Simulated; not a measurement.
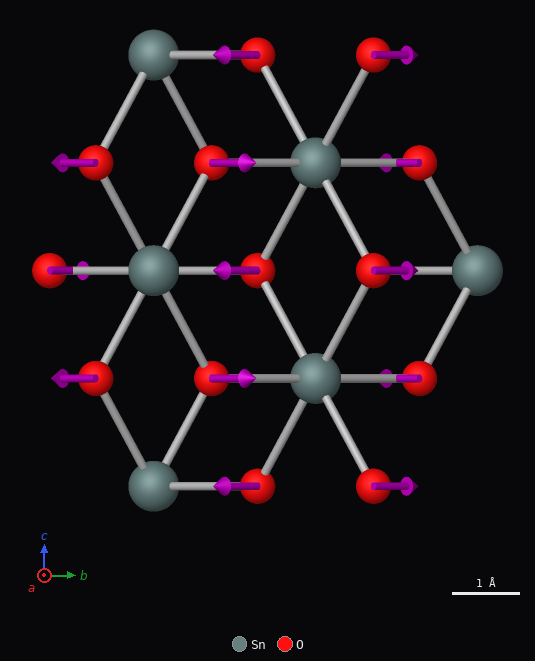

A relaxation of crystalline SnO$_{2}$ (set up in Pnnm) (coarse preliminary run). The starting structure is drawn; purple arrows show the displacements (the part carried along by the change of the cell is left out), 10 times their true length.

A ball-and-stick model of the atoms within 4.2 Å of the atom that moves most (axes of the cell of the calculation), seen along the a axis.

Computed with an electronic-structure code, DFT LDA, scalar-relativistic, plane waves, PAW. Set-up: plane-wave cutoff 420 eV; k-point mesh 4 × 4 × 6; occupations gaussian; smearing width 0.1 eV; no spin polarisation; cell and atoms relaxed; force threshold 0.05 eV/Å; at most 80 steps.

What happened in the run?

The largest moves relative to the cell, 0.093 Å, are those of O atoms. Sn stays in place. The volume changes by −5.6 %, with a 4.788 → 4.723 Å (−1.4 %), b 4.867 → 4.731 Å (−2.8 %), c 3.241 → 3.191 Å (−1.5 %). Some distances before and after: O–Sn 2.096 → 2.046 Å. The space group (tolerance 0.01 Å) goes from Pnnm (No. 58) to P4_2/mnm (No. 136). Over 4 accepted moves (5 points after the start) the energy falls by 29.4 meV per atom. Largest force component: 0.17 eV/Å at the start, 0.0016 eV/Å at the end. The pressure goes from −11.22 to −0.44 GPa. At 1 point the geometry stayed and the basis and grid were re-selected for the new cell (energy shift of 3.8 meV per atom at most each time).

A run of the LDA cell relaxation behind this (6 atoms in its input) took 22 s of wall time on one thread of AMD EPYC 7R13 (Zen 3), with a peak memory of 0.43 GiB. Command: `dft run input.yaml --threads 1 --pin off --max-ram 2560MiB --backend cpu --events-out ev --progress --plain --runs-dir out`. The host was shared, and the program was a development build.
